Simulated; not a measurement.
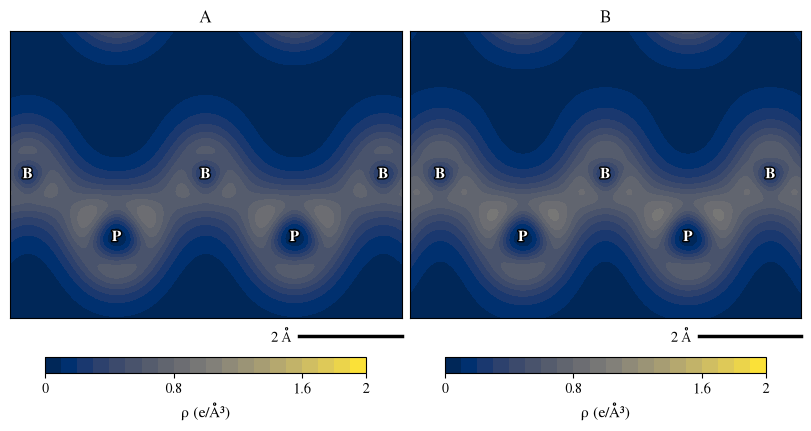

BP. The valence charge density (pseudo) of two cells that differ in size and shape, on the (101̄) plane of each (indices in the axes of the calculation cell), at one length scale and on one colour scale: A has 14.7 Å³ an atom and B 12.5.

Theory: DFT LDA, scalar-relativistic, plane waves, PAW.

In a PAW calculation such maps are meaningful between the atoms, not at the nuclei.

What changes from the larger cell to the smaller?

From the larger cell to the smaller, the shortest B–P contact goes from 2.12 to 2.02 Å, and the density at its midpoint from 0.7 to 0.81 e/Å³; the pressure goes from −28 to −15 GPa; the Kohn–Sham gap goes from 1.4 eV to metallic.

Of two timed runs behind this (LDA single point; inputs of 2 atoms), the shorter took 0.92 s of wall time and the longer 1.7 s, on one thread of Intel Xeon 6975P-C (Granite Rapids). The hosts were shared, and the program was a development build.
